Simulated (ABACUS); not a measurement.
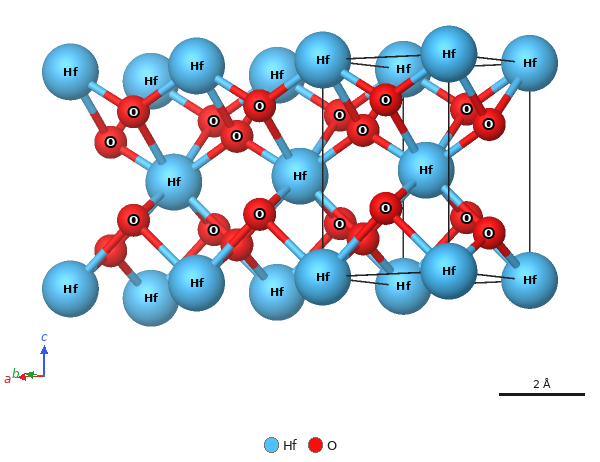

Figure 1. The input geometry (ball-and-stick view of the cell of the calculation, repeated 3 × 1 × 1, seen at an oblique angle). An atom can appear more than once, as a periodic image.

**Electronic-structure run, with input and output: HfO$_{2}$ (part 1 of 2)**

System: HfO$_{2}$ (P4₂/nmc, 6 atoms in the cell).
Method: Kohn-Sham DFT of a periodic cell, PBEsol, PseudoDojo NC SR 0.5 PBE stringent, no spin polarisation (ABACUS 3.10.1).

The structure derives from a Materials Project entry. It belongs to a series of runs on one base structure; here: bands on the converged density.

### Output
```
ABACUS v3.10.1

               Atomic-orbital Based Ab-initio Computation at UStc

 ------------------------------------------------------------------------------------

 READING GENERAL INFORMATION
                           global_out_dir = OUT.HfO2/
                           global_in_card = INPUT
                               pseudo_dir = ./
                              orbital_dir =
                                    DSIZE = 4
                                    GSIZE = 1

 READING UNITCELL INFORMATION
                                    ntype = 2
                  lattice constant (Bohr) = 1.88973
              lattice constant (Angstrom) = 1

 READING ATOM TYPE 1
                               atom label = Hf
                      L=0, number of zeta = 1
                      L=1, number of zeta = 1
                      L=2, number of zeta = 1
             number of atom for this type = 2

 READING ATOM TYPE 2
                               atom label = O
                      L=0, number of zeta = 1
                      L=1, number of zeta = 1
                      L=2, number of zeta = 1
             number of atom for this type = 4

                        TOTAL ATOM NUMBER = 6
DIRECT COORDINATES
    atom                   x                   y                   z     mag                  vx                  vy                  vz
taud_Hf1            0.0000000000        0.0000000000        0.0000000000  0.0000        0.0000000000        0.0000000000        0.0000000000
taud_Hf2            0.5000000000        0.5000000000        0.5000000000  0.0000        0.0000000000        0.0000000000        0.0000000000
taud_O1            0.0000000000        0.5000000000        0.1972078800  0.0000        0.0000000000        0.0000000000        0.0000000000
taud_O2            0.5000000000        0.0000000000        0.3027921200  0.0000        0.0000000000        0.0000000000        0.0000000000
taud_O3            0.5000000000        0.0000000000        0.8027921200  0.0000        0.0000000000        0.0000000000        0.0000000000
taud_O4            0.0000000000        0.5000000000        0.6972078800  0.0000        0.0000000000        0.0000000000        0.0000000000

                          Volume (Bohr^3) = 441.835
                             Volume (A^3) = 65.4731

 Lattice vectors: (Cartesian coordinate: in unit of a_0)
             +3.55802                  +0                  +0
                   +0            +3.55802                  +0
                   +0                  +0            +5.17186
 Reciprocal vectors: (Cartesian coordinate: in unit of 2 pi/a_0)
            +0.281055                  -0                  +0
                   -0           +0.281055                  -0
                   +0                  -0           +0.193354
 The esolver type has been set to : ksdft_pw

                PAO radial cut off (Bohr) = 7

 Read in pseudopotential file is Hf.upf
                     pseudopotential type = NC
          exchange-correlation functional = PBE
                 nonlocal core correction = 1
                        valence electrons = 26
                                     lmax = 3
                           number of zeta = 5
                     number of projectors = 8
                           L of projector = 0
                           L of projector = 0
                           L of projector = 1
                           L of projector = 1
                           L of projector = 2
                           L of projector = 2
                           L of projector = 3
                           L of projector = 3
 XC functional updated to : pbesol
          exchange-correlation functional = PBESOL
                PAO radial cut off (Bohr) = 7

 Read in pseudopotential file is O.upf
                     pseudopotential type = NC
          exchange-correlation functional = PBE
                 nonlocal core correction = 1
                        valence electrons = 6
                                     lmax = 2
                           number of zeta = 2
                     number of projectors = 5
                           L of projector = 0
                           L of projector = 0
                           L of projector = 1
                           L of projector = 1
                           L of projector = 2
 XC functional updated to : pbesol
          exchange-correlation functional = PBESOL
     initial pseudo atomic orbital number = 50

 SETUP THE ELECTRONS NUMBER
            electron number of element Hf = 26
      total electron number of element Hf = 52
             electron number of element O = 6
       total electron number of element O = 24
            AUTOSET number of electrons:  = 76
                           occupied bands = 38
                                   NBANDS = 52
                                   NLOCAL = 54

%%%%%%%%%%%%%%%%%%%%%%%%%%%%%%%%%%%%%%%%%%%%%%%%%%%%%%%%%%%%%%%%%%%%%%%%%%%%%%%%%%%%%%%%%%%%%%%%%%%%%%%%%%
 Warning: the number of valence electrons in pseudopotential > 4 for Hf: [Xe] 4f14 5d2 6s2
 Pseudopotentials with additional electrons can yield (more) accurate outcomes, but may be less efficient.
 If you're confident that your chosen pseudopotential is appropriate, you can safely ignore this warning.
%%%%%%%%%%%%%%%%%%%%%%%%%%%%%%%%%%%%%%%%%%%%%%%%%%%%%%%%%%%%%%%%%%%%%%%%%%%%%%%%%%%%%%%%%%%%%%%%%%%%%%%%%%

 SETUP THE PLANE WAVE BASIS
 energy cutoff for charge/potential (unit:Ry) = 528
            fft grid for charge/potential = [ 50, 50, 72 ]
                        fft grid division = [ 1, 1, 1 ]
        big fft grid for charge/potential = [ 50, 50, 72 ]
                                     nbxx = 180000
                                     nrxx = 180000

 SETUP PLANE WAVES FOR CHARGE/POTENTIAL
                    number of plane waves = 90547
                         number of sticks = 1893

 PARALLEL PW FOR CHARGE/POTENTIAL
     PROC   COLUMNS(POT)             PW
        1           1893          90547
 --------------- sum -------------------
        1           1893          90547
                            number of |g| = 5284
                                  max |g| = 47.7434
                                  min |g| = 0

----------- Double Check Mixing Parameters Begin ------------
mixing_type: broyden
mixing_beta: 0.7
mixing_gg0: 1
mixing_gg0_min: 0.1
mixing_ndim: 8
----------- Double Check Mixing Parameters End ------------

 SETUP K-POINTS
                                    nspin = 1
                                   nkstot = 57
K-POINTS DIRECT COORDINATES
 KPOINTS    DIRECT_X    DIRECT_Y    DIRECT_Z  WEIGHT
       1  0.00000000  0.00000000  0.00000000  1.0000
       2  0.00000000  0.08333333  0.00000000  1.0000
       3  0.00000000  0.16666667  0.00000000  1.0000
       4  0.00000000  0.25000000  0.00000000  1.0000
       5  0.00000000  0.33333333  0.00000000  1.0000
       6  0.00000000  0.41666667  0.00000000  1.0000
       7  0.00000000  0.50000000  0.00000000  1.0000
       8  0.08333333  0.50000000  0.00000000  1.0000
       9  0.16666667  0.50000000  0.00000000  1.0000
      10  0.25000000  0.50000000  0.00000000  1.0000
      11  0.33333333  0.50000000  0.00000000  1.0000
      12  0.41666667  0.50000000  0.00000000  1.0000
      13  0.50000000  0.50000000  0.00000000  1.0000
      14  0.41666667  0.41666667  0.00000000  1.0000
      15  0.33333333  0.33333333  0.00000000  1.0000
      16  0.25000000  0.25000000  0.00000000  1.0000
      17  0.16666667  0.16666667  0.00000000  1.0000
      18  0.08333333  0.08333333  0.00000000  1.0000
      19  0.00000000  0.00000000  0.00000000  1.0000
      20  0.00000000  0.00000000  0.08333333  1.0000
      21  0.00000000  0.00000000  0.16666667  1.0000
      22  0.00000000  0.00000000  0.25000000  1.0000
      23  0.00000000  0.00000000  0.33333333  1.0000
      24  0.00000000  0.00000000  0.41666667  1.0000
      25  0.00000000  0.00000000  0.50000000  1.0000
      26  0.00000000  0.08333333  0.50000000  1.0000
      27  0.00000000  0.16666667  0.50000000  1.0000
      28  0.00000000  0.25000000  0.50000000  1.0000
      29  0.00000000  0.33333333  0.50000000  1.0000
      30  0.00000000  0.41666667  0.50000000  1.0000
[... 27 further k points ...]

           k-point number in this process = 15
       minimum distributed K point number = 14

[... K-POINTS CARTESIAN COORDINATES: 15 rows ...]

[... K-POINTS DIRECT COORDINATES: 15 rows ...]

 SETUP PLANE WAVES FOR WAVE FUNCTIONS
     energy cutoff for wavefunc (unit:Ry) = 132
              fft grid for wave functions = [ 50, 50, 72 ]
                    number of plane waves = 13333
                         number of sticks = 529

 PARALLEL PW FOR WAVE FUNCTIONS
     PROC   COLUMNS(POT)             PW
        1            529          13333
 --------------- sum -------------------
        1            529          13333

 SETUP NONLOCAL PSEUDOPOTENTIALS IN PLANE WAVE BASIS
 Hf non-local projectors:
 projector 1 L=0
 projector 2 L=0
 projector 3 L=1
 projector 4 L=1
 projector 5 L=2
 projector 6 L=2
 projector 7 L=3
 projector 8 L=3
 O non-local projectors:
 projector 1 L=0
 projector 2 L=0
 projector 3 L=1
 projector 4 L=1
 projector 5 L=2
      TOTAL NUMBER OF NONLOCAL PROJECTORS = 116

 Init Non-Local PseudoPotential table :
 Init Non-Local-Pseudopotential done.

                                     npwx = 11334

 Make real space PAO into reciprocal space.
       max mesh points in Pseudopotential = 701
     dq(describe PAO in reciprocal space) = 0.01
                                    max q = 1383

 number of pseudo atomic orbitals for Hf is 5
WARNING: norm of atomic wavefunction # 4 of atomic type Hf is 0.996016, renormalized
WARNING: norm of atomic wavefunction # 5 of atomic type Hf is 0.993002, renormalized

 number of pseudo atomic orbitals for O is 2
WARNING: norm of atomic wavefunction # 2 of atomic type O is 0.999977, renormalized

 -------------------------------------------
 NONSELF-CONSISTENT
 -------------------------------------------
                                 init_chg = file
 try to read charge from file
 Read in the charge density: OUT.HfO2//HfO2-CHARGE-DENSITY.restart

 PW ALGORITHM --------------- ION=   1  ELEC=   1--------------------------------

 k(1/57) Iter steps (avg)=14 threshold=1e-07

 k(2/57) Iter steps (avg)=13 threshold=1e-07

 k(3/57) Iter steps (avg)=12 threshold=1e-07
 k(4/57) Iter steps (avg)=12 threshold=1e-07
 k(5/57) Iter steps (avg)=10 threshold=1e-07
 k(6/57) Iter steps (avg)=9 threshold=1e-07

 k(7/57) Iter steps (avg)=8 threshold=1e-07
 k(8/57) Iter steps (avg)=9 threshold=1e-07

 k(9/57) Iter steps (avg)=9 threshold=1e-07
 k(10/57) Iter steps (avg)=10 threshold=1e-07
 k(11/57) Iter steps (avg)=10 threshold=1e-07
 k(12/57) Iter steps (avg)=12 threshold=1e-07
 k(13/57) Iter steps (avg)=10 threshold=1e-07
 k(14/57) Iter steps (avg)=11 threshold=1e-07
 k(15/57) Iter steps (avg)=11 threshold=1e-07
[... levels at 15 k points of this process ...]

 Density error is 0.00000000000
                          Error Threshold = 1.00000000000e-07
----------------------------------------------------------
     Energy           Rydberg                 eV
----------------------------------------------------------
 E_KohnSham     -1268.1817137568     -17254.4974064975
 E_KS(sigma->0) -1268.1817137568     -17254.4974064975
 E_Harris       -1268.1817137568     -17254.4974064975
 E_band         4.2185488274         57.3963013432
 E_one_elec     -654.1466042258      -8900.1211448214
 E_Hartree      414.1031432575       5634.1623080117
 E_xc           -195.5625880695      -2660.7655133720
 E_Ewald        -832.5756647190      -11327.7730563158
 E_entropy(-TS) -0.0000000000        -0.0000000000
 E_descf        0.0000000000         0.0000000000
 E_exx          0.0000000000         0.0000000000
 E_Fermi        1.1656892412         15.8600157774
----------------------------------------------------------

 charge density convergence is achieved
 final etot is -17254.497406 eV
 EFERMI = 15.860015777 eV

 STATE ENERGY(eV) AND OCCUPATIONS    NSPIN == 1
 1/15 kpoint (Cartesian) = 0.0000 0.0000 0.0000 (11299 pws)
       1       -45.5932      0.0350877
       2       -45.5759      0.0350877
       3       -14.7077      0.0350877
       4       -14.3291      0.0350877
       5       -14.3291      0.0350877
       6       -14.2619      0.0350877
       7       -14.2139      0.0350877
       8       -14.2139      0.0350877
       9       -3.51495      0.0350877
      10       -1.87251      0.0350877
      11       -1.51164      0.0350877
      12       -1.01932      0.0350877
      13        4.79349      0.0350877
      14        4.79387      0.0350877
      15        4.79387      0.0350877
      16        4.80925      0.0350877
      17        4.80925      0.0350877
      18        4.84310      0.0350877
      19        4.85820      0.0350877
      20        4.85820      0.0350877
      21        4.86192      0.0350877
      22        4.86908      0.0350877
      23        4.87064      0.0350877
      24        4.88018      0.0350877
      25        4.88018      0.0350877
      26        5.06715      0.0350877
      27        9.12650      0.0350877
      28        9.70673      0.0350877
      29        9.91902      0.0350877
      30        9.91902      0.0350877
      31        11.8912      0.0350877
      32        11.8912      0.0350877
      33        13.2167      0.0350877
      34        13.2167      0.0350877
      35        13.8516      0.0350877
      36        14.4285      0.0350877
      37        14.4786      0.0350877
      38        14.4786      0.0350877
      39        19.1744    5.71309e-31
      40        19.2008    3.36571e-31
      41        20.4484    4.91113e-42
      42        20.6797    4.80605e-44
      43        20.9409    2.58851e-46
      44        22.0861    2.92171e-56
      45        23.6185    1.43249e-69
      46        23.6185    1.43249e-69
      47        25.4361    2.33413e-85
      48        25.4361    2.33413e-85
      49        25.9432        0.00000
      50        28.2105        0.00000
      51        28.2694        0.00000
      52        29.2486        0.00000
```

The ABACUS run behind this: 6 atoms in its input, one SCF iteration. Launch command: `OMP_NUM_THREADS=1 mpirun -np 4 abacus > log`.
